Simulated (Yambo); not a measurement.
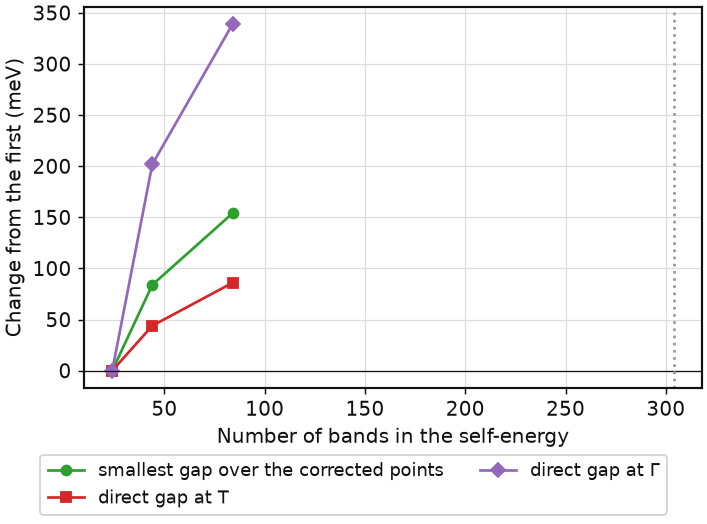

G0W0 gaps of BN, space group Fmm2, 2 atoms in the primitive cell (a = 4.11 Å, b = 2.50 Å, c = 3.71 Å, α = 80.29°, β = 36.85°, γ = 62.86°) as the number of bands in the self-energy is raised, all else fixed. In reduced coordinates of the cell that was run, T is (−1, −0.5, −0.5). Method: PBEsol, PseudoDojo 0.4.1 SR PBEsol standard, no spin polarisation, no spin-orbit coupling, 6×6×6 k mesh, 1143 eV cutoff, fixed occupations (Yambo 5.3.0).

| number of bands in the self-energy | smallest gap over the corrected points (eV) | direct gap at T (eV) | direct gap at Γ (eV) |
| --- | --- | --- | --- |
| 24 | 5.126 | 6.950 | 7.218 |
| 44 | 5.210 | 6.994 | 7.420 |
| 84 | 5.280 | 7.036 | 7.557 |

### Estimate the values at 304 (dotted line), and the limit.

Lines in 1/N (N being the number of bands in the self-energy) through the last three points give 5.318 eV for the smallest gap over the corrected points, 7.056 eV for the direct gap at T and 7.649 eV for the direct gap at Γ. The run gives 5.331, 7.067 and 7.644 eV. The same form through the last three runs, this one included, points to 5.35, 7.08 and 7.69 eV in the limit of this setting.

The k mesh is coarse (spacing up to 0.51 Å⁻¹), so the values aren't converged. The usual form of BN is layered hexagonal. The settings that aren't varied aren't converged either.

Cost: 4 timed runs behind this (inputs of 2 atoms) took 42 s to 43 min of wall time each, on one thread of AMD EPYC 7R43 (Zen 3). The hosts were shared, so the times are rough. The ground-state runs before Yambo's aren't counted.
